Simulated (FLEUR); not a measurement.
FeCo

```
CELL_PARAMETERS angstrom
2.85700 0.00000 0.00000
0.00000 2.85700 0.00000
0.00000 0.00000 2.85700
ATOMIC_POSITIONS crystal
Co 0.00000 0.00000 0.00000
Fe 0.50000 0.50000 0.50000
```

Space group Pm-3m; spin-polarised.

Level of theory: FLEUR MaX-R8.1 (later development tree), Kohn-Sham DFT of a periodic cell, PBE, all-electron.

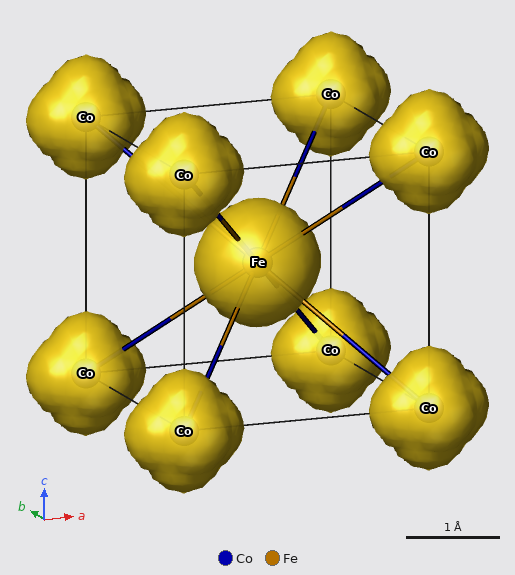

Figure 1. Isosurfaces of the spin density (up minus down) at +0.5 (yellow) and −0.5 e/Å³ (cyan), seen at an oblique angle. Sticks mark near contacts.

**Where is the spin, and how is it ordered?**

The spin density sits on Co: +1.8 μB; Fe: +2.8 μB in one cell of 2 atoms: parallel moments (a ferromagnetic arrangement) in this solution. The cell of the calculation (2 atoms) carries 4.5 μB of net spin moment.

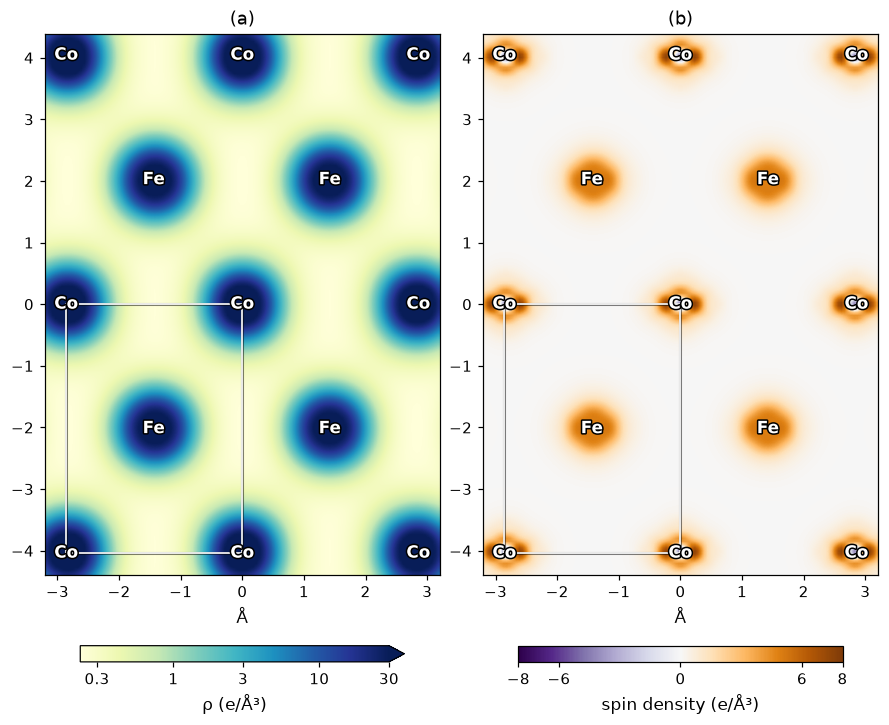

Figure 2. (a) electron density; (b) magnetisation density (up minus down) on the (011̄) plane of the conventional cell.

**What do the fields say about this system?**

- The plane passes through Co and Fe nuclei.
- Fe–Co (2.47 Å): the density is about 0.34 e/Å³ at the midpoint.
- Between the atoms the lowest density in this plane is 0.23 e/Å³.

The PBE single point behind this (2 atoms in its input) took 93 s of wall time on one thread of Arm Neoverse V1. The command was `inpgen -f crystal.txt -profile fastHighL; fleur_MPI`. The host was shared with other jobs, which can slow a run.
